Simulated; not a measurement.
Cell and atoms:

```xyz
6
Lattice="3.5570 0.0000 0.0000 -1.7785 3.0804 0.0000 0.0000 0.0000 15.2118" Properties=species:S:1:pos:R:3 pbc="T T T"
Te    0.0000    2.0536    9.6010
Te    1.7785    1.0268    1.9951
Te    0.0000    2.0536   13.2167
Te    1.7785    1.0268    5.6108
Mo    0.0000    2.0536    3.8029
Mo    1.7785    1.0268   11.4088
```

Q: What does this file describe?

A: Chemical formula Te$_{2}$Mo. It is primitive hexagonal, space group P6_3/mmc (No. 194). The prototype is 2H molybdenite (MoS₂) type. Cell content: 4 Te, 2 Mo, that is 2 formula units. The neighbours of Te are three Mo in a trigonal pyramidal arrangement at 2.74 Å. Each Mo atom is coordinated by six Te in a trigonal prismatic arrangement at 2.74 Å. The contacts within bonding distance build Te2Mo layers parallel to (001).

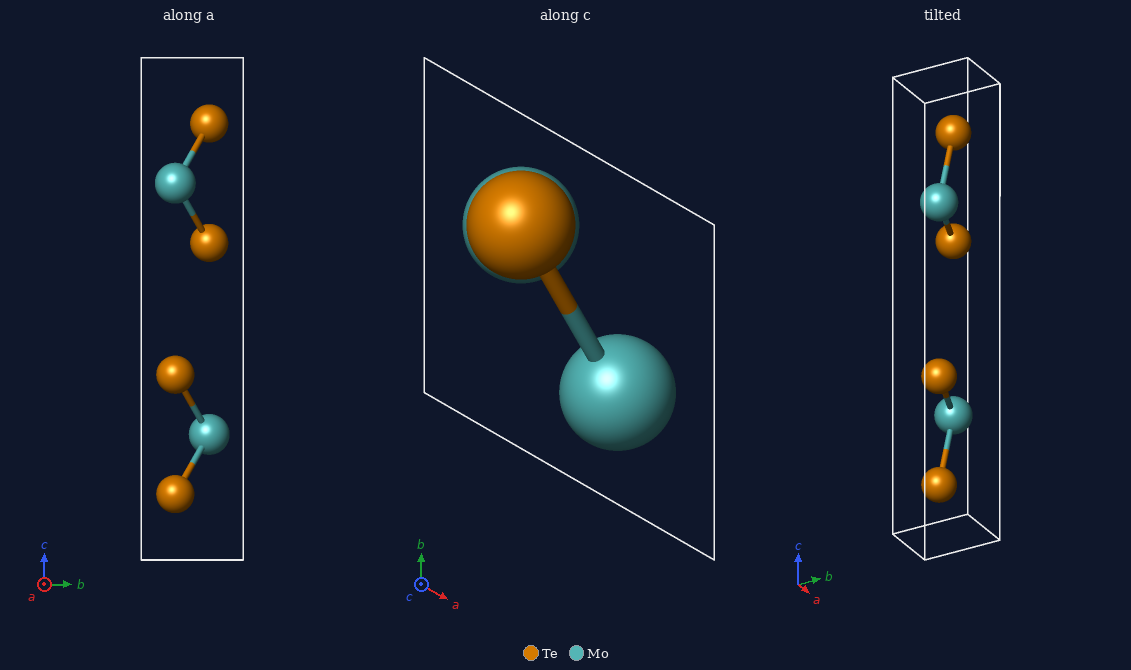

The image is a ball-and-stick drawing of a crystal, viewed along the a axis, along the c axis and slightly off an axis. Atoms at the boundary of the conventional unit cell (the box) are drawn once for each face, edge or corner they touch. Colours: tellurium orange, molybdenum teal.

The model was built from a structure as deposited in the Crystallography Open Database. Earlier steps of the study, as a rule a relaxation of our own, may have changed the cell and positions, so they can lie some per cent off the listed ones. It went into a calculation with the program.

Timing: a run of the PBE single point behind this (12 atoms in its input) took 13 s (wall time) on one thread of Arm Neoverse V1, with a peak memory of 0.68 GiB. Command: `dft run input.yaml --threads 1 --pin off --max-ram 2560MiB --backend cpu --events-out ev --progress --plain --runs-dir out`. The host was shared, so the time is rough. The program was a development build.
